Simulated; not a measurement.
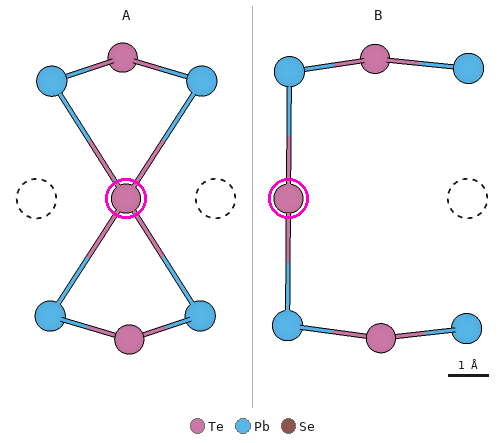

A vacancy jump of tellurium in TePb₂Se (R-3m phase), in a cell of charge +2 (on a uniform background) with 15 atoms, whose images lie 9.0 Å apart. One frame is the relaxed vacancy; in the other the neighbouring Te atom (ringed) was set half-way along its jump of 4.52 Å and all atoms were relaxed in the symmetry of that start. Dashed circles mark empty sites. The picture is a ball-and-stick view of the slice 3.8 Å thick through the jump, out to 5.5 Å from its middle, seen across the jump.

These are results of DFT PBE, scalar-relativistic, plane waves, PAW, not measurements. (plane-wave cutoff 420 eV; k-point mesh 3 × 3 × 4; occupations gaussian; smearing width 0.05 eV; no spin polarisation; atoms relaxed in a fixed cell; force threshold 0.02 eV/Å).

What does the half-way point cost?

Frame A is the half-way start after relaxation. It lies 0.92 eV above the relaxed vacancy. The atom stays half-way, on the straight line. The symmetry of the start was kept and can hold it there, so for a path with one hump at the middle this is the barrier or an upper bound to it. There it has 2 Pb as nearest neighbours, the closest at 2.97 Å. The gap on the mesh is 0.02 eV with the relaxed vacancy and 0.52 eV half-way.

Limits of the set-up: the cell is charged, on a uniform background, and energies carry no finite-size correction.

Cost: of two of the runs behind this (PBE relaxation; inputs of 15 atoms), the shorter needed 56 s of wall time and the longer 3 min, on 4 threads (processor not recorded). Launch command: `dft run input.yaml --threads 4 --pin off --max-ram 9216MiB --backend cpu --events-out ev --progress --plain --runs-dir out`. The program was a development build.
